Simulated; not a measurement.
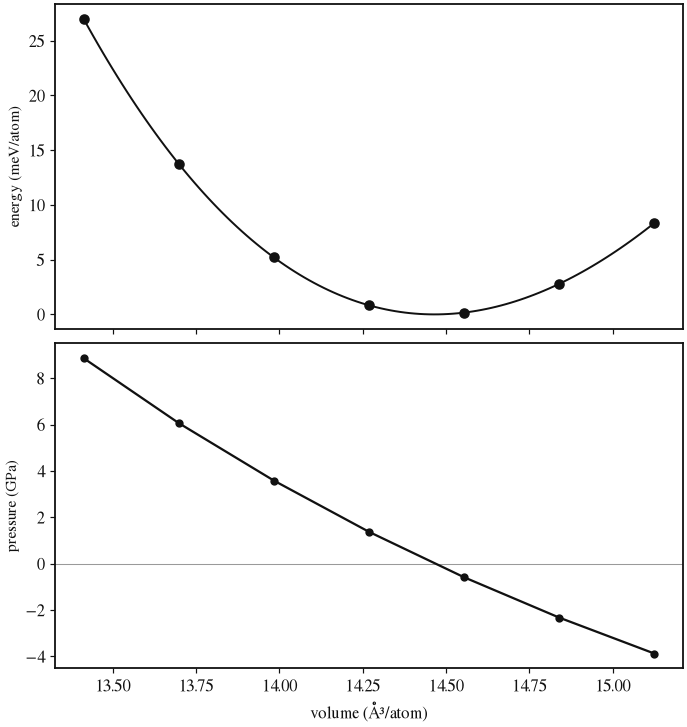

Plotted: energy and pressure against volume for Cu₂S, space group Fm-3m (No. 225).

Cell as given: a = 3.927 Å, b = 3.927 Å, c = 3.927 Å, α = 60.00°, β = 60.00°, γ = 60.00°; 3 atoms.

How it was computed, with an electronic-structure code: all-electron LAPW DFT, no spin polarisation; energies at scaled volumes of the given cell, shape and fractions fixed, counted from the fit's minimum, third-order Birch-Murnaghan fit. Level: PBE.

- k mesh: 8×8×8
- occupations: Fermi–Dirac
- smearing width: 0.05 eV
- potentials: all electron LAPW, scalar relativistic
- program settings: basis error eV/atom 0.001

Give the values behind the plot as a table.

```tsv
volume (Å³/atom)	energy (meV/atom)	pressure (GPa)
13.41	26.97	8.86
13.70	13.73	6.06
13.98	5.20	3.58
14.27	0.83	1.37
14.55	0.16	-0.59
14.84	2.80	-2.33
15.13	8.36	-3.88
```

Time and hardware: a run of the PBE equation of state behind this (3 atoms in its input) took 35 s of wall time on 2 threads of Intel Xeon Platinum 8488C (Sapphire Rapids). The host was shared, and the program was a development build.
